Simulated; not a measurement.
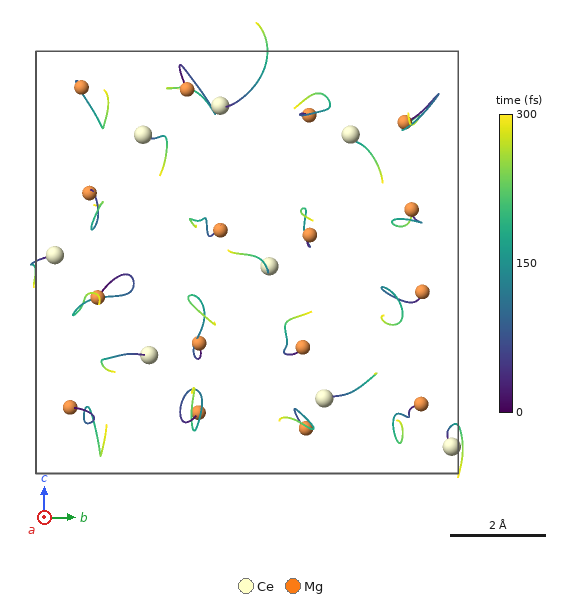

A Born-Oppenheimer molecular dynamics run of a 24-atom cell of CeMg$_{2}$, 300 fs long. It starts from the last geometry of an earlier run, with fresh velocities. Lines trace each atom's path, coloured by time; spheres stand at the starting positions. Seen along the a axis in the simulation cell.

These are results of an electronic-structure code, DFT PBE, scalar-relativistic, plane waves, PAW, not measurements. Set-up: plane-wave cutoff 420 eV; k-point mesh 2 × 2 × 2; Fermi-Dirac smearing 0.24 eV; low-accuracy preset; volume 1.1 times that of the reference crystal; Nosé-Hoover thermostat (NVT); set temperature 1680 K; time step 2 fs; thermostat time 100.0 fs.

Q: Describe the motion.

A: In the second half of the run the atoms are, in the root-mean-square, this far from where they began (common drift taken out): Ce 1.11 Å, Mg 0.69 Å. Against the typical shortest distance between atoms in the first frame, about 2.9 Å these are large excursions, but over 300 fs one can't yet tell strong vibration from the start of diffusion. The mean temperature in the second half is 1840 K (standard deviation 166 K). The potential energy is still drifting at the end, so the run hasn't reached equilibrium. The potential energy in the second half lies on average 3.0 meV per atom below the first frame.

Limits of the set-up: the program's low-accuracy preset was used; 4f states are treated without a Hubbard U.

The run took 30 min on 4 threads of Arm Neoverse V2 (shared host), peak memory 3.5 GiB.
